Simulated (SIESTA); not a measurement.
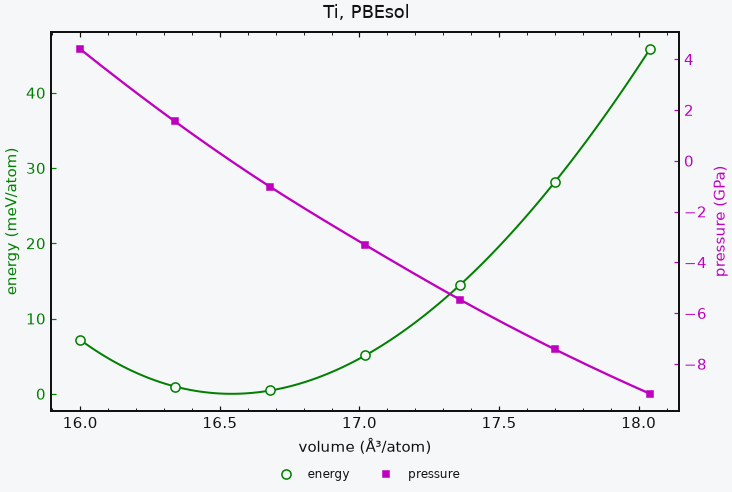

The figure shows the energy and pressure against volume for Ti, space group P6/mmm (No. 191).

Cell as given: a = 4.567 Å, b = 4.567 Å, c = 2.826 Å, α = 90.00°, β = 90.00°, γ = 120.00°; 3 atoms.

Method: DFT in numerical atomic orbitals with pseudopotentials, no spin polarisation; energies at scaled volumes of the given cell, shape and fractions fixed, counted from the fit's minimum, third-order Birch-Murnaghan fit (SIESTA 5.4.2). Level: PBEsol.

```json
{"setting": "k mesh", "value": "7×7×9"}
{"setting": "occupations", "value": "Fermi–Dirac"}
{"setting": "smearing width", "value": "0.05 eV"}
{"setting": "potentials", "value": "PseudoDojo 0.4 standard, converted to PSML, two zetas on semicore shells"}
{"setting": "program settings", "value": "basis DZP, mesh cutoff 800 Ry"}
```

Q: Give the fitted equation-of-state parameters.

A: A third-order Birch–Murnaghan fit gives V0 = 16.54 Å³/atom, B0 = 123 GPa and B′ = 3.4.

Q: How does the pressure vary with volume?

A: It falls from 4.41 GPa at volume 16.00 Å³/atom to −9.18 GPa at 18.04 Å³/atom, and changes sign near 16.54 Å³/atom.

Caveats: mulliken charges mean little with such far-reaching orbitals; the atomic fractions, and in a volume scan the shape, are frozen while scaling, which makes layered, chain and framework solids too stiff.

The computed values:

```csv
volume (Å³/atom),energy (meV/atom),pressure (GPa)
16.00,7.21,4.41
16.34,0.95,1.55
16.68,0.45,-1.02
17.02,5.10,-3.31
17.36,14.45,-5.47
17.70,28.18,-7.43
18.04,45.85,-9.18
```

Cost: a run of the PBEsol equation of state behind this (3 atoms in its input) took 13 min on one thread of Arm Neoverse V2. The host was shared, so the time is rough.
